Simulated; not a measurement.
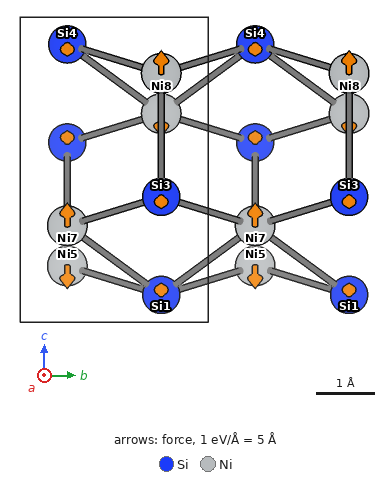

Starting geometry of solid SiNi (set up in Pnma) with the computed forces as orange arrows. Style: ball-and-stick. Shown: the cell of the calculation, repeated 1 × 2 × 1 with one cell outlined, along the a axis.

Case: volume × 0.88, shape and atoms relaxed.

The calculation used DFT PBE, scalar-relativistic, plane waves, PAW. (plane-wave cutoff 420 eV; k-point mesh 8 × 10 × 6; occupations gaussian; smearing width 0.1 eV; no spin polarisation; cell relaxed at fixed volume; force threshold 0.01 eV/Å; at most 30 steps)

### What follows when this structure is relaxed?

It isn't relaxed: the largest force vector, on Ni atoms, is 0.10 eV/Å. The final displacements follow the starting forces only in part (cosine between the two patterns 0.76). The largest moves relative to the cell, 0.047 Å, are those of Si atoms. Largest moves by element: Si 0.047 Å, Ni 0.020 Å. The drawn cell changes at constant volume: a 4.931 → 4.895 Å (−0.7 %), b 3.279 → 3.371 Å (+2.8 %), c 5.321 → 5.215 Å (−2.0 %). Near-neighbour distances that change, for instance: Si–Si 2.557 → 2.584 Å, Ni–Si 2.213 → 2.228 Å, Ni–Si 2.309 → 2.321 Å. Among the angles between lasting bonds that change: Si–Ni–Si 94.4° → 97.8°, Si–Ni–Si 82.7° → 79.6°, Si–Ni–Si 90.5° → 93.1°. The space group stays Pnma (No. 62). Over 7 accepted moves (8 points after the start) the energy falls by 9.8 meV per cell of the calculation. Largest force component: 0.082 eV/Å at the start, 0.00091 eV/Å at the end. Pressure: 28.63 GPa at the start and 27.06 GPa at the end. The SCF was repeated once at an unchanged geometry on a basis and grid sized afresh for the cell, which shifted the energy by 0.3 meV per cell of the calculation at most.

Time and hardware: the PBE fixed-volume relaxation behind this (8 atoms in its input) took 2.7 min of wall time on 2 threads of Intel Xeon Platinum 8488C (Sapphire Rapids), with a peak memory of 0.73 GiB. The command was `dft run input.yaml --threads 2 --pin off --max-ram 5120MiB --backend cpu --events-out ev --progress --plain --runs-dir out`. The host was shared, and the program was a development build.
